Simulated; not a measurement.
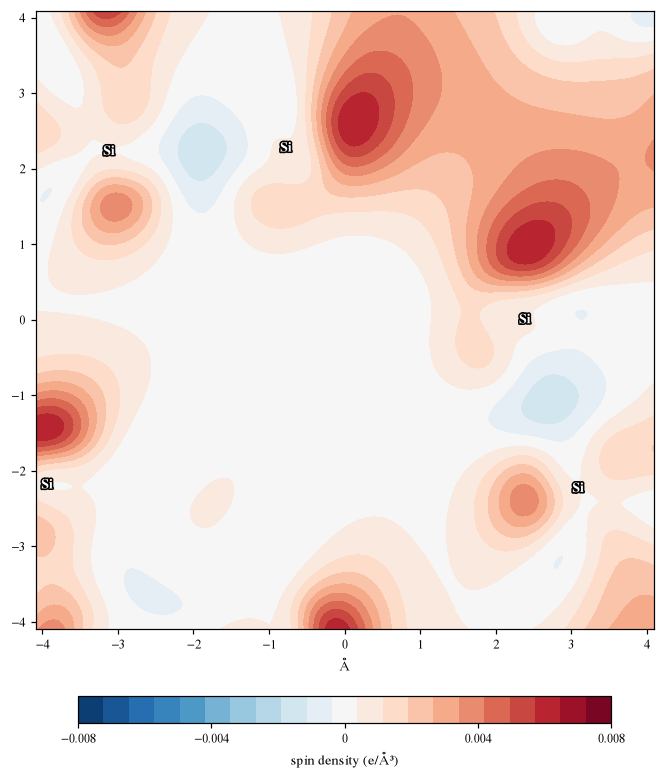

*A silicon vacancy in Si (54-site supercell, charge −2 at the neutral defect's positions). Spin density (up less down): a map on a plane through the defect site (centre) and two of its neighbours; periodic copies of the defect may show near the edges.*

Host space group Fd-3m; k mesh 1×1×1 (Γ alone, too coarse to place levels well against the band edges), Gaussian smearing of 0.05 eV; spin-polarised; the charge is compensated by a uniform background, with no correction for the cell's size. The defect started at one place with small seeded moments; other sites and spin states weren't tried.

Computed with DFT PBE, scalar-relativistic, plane waves, PAW.

Core electrons are frozen (PAW), so the fields are smoothed inside the atomic spheres.

How large is the moment, and where does it sit?

The supercell carries 1.9 μB, not a whole number, so levels are partly filled under the smearing. The unpaired spin is spread over 52 of the cell's 53 Si atoms, so it isn't localised in this cell: under 10 % lies on the three atoms within 2.5 Å of the site, out of 53. Shares are sums over atomic cells sized by the Bader volumes.

Run times: 6.3 min (charged defect) and 5.9 s (perfect supercell), on 4 threads of Arm Neoverse N1 (shared host).
